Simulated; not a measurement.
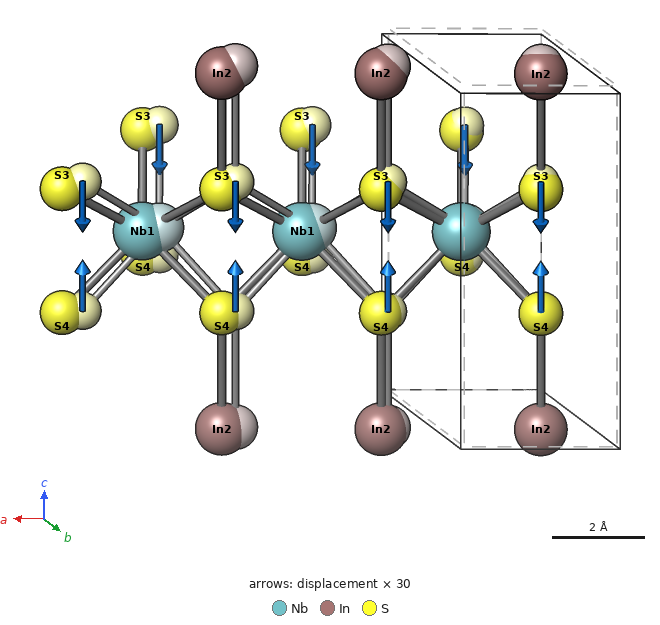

A symmetric starting cell of NbInS₂, drawn pale, and a changed version of it, drawn solid. The blue arrows show how the atoms are displaced (without the part that the change of the cell carries along), magnified 30 times. Besides, the cell is strained by −1.5 % along c and +4.5 % across it (volume +7.5 %). A ball-and-stick model of the cell of the calculation, repeated 3 × 1 × 1 with one cell outlined, seen from a free direction.

Computed with DFT PBE, scalar-relativistic, plane waves, PAW. (plane-wave cutoff 420 eV; k-point mesh 15 × 15 × 6; occupations gaussian; smearing width 0.1 eV; no spin polarisation)

Describe the displacements and the computed response.

Answer. The S atoms are displaced by 0.04 Å relative to the cell: S3 0.04 Å along −c. No relaxation follows. The starting cell wasn't computed here and needn't be at equilibrium, so the pressure needn't be due to the change alone. Among the bonded contacts that change: Nb–S 2.483 → 2.511 Å. The space group stays P-6m2 (No. 187). The pressure is −3.4 GPa (not all of it need come from the change, since the unchanged cell can be under pressure at this level too). The principal stresses (compression positive) are 2.1 GPa along c and −6.1 GPa across it. The largest forces, 0.067 eV/Å, act on S3 and S4; on S4 it points along +c. The forces point along the displacements, not back (cosine 1.00).

Run time: the PBE single point behind this (4 atoms in its input) needed 51 s (wall time) on one thread (processor not recorded). Launch command: `dft run input.yaml --threads 1 --pin off --max-ram 1331MiB --backend cpu --events-out ev --progress --plain --runs-dir out`. The program was a development build.
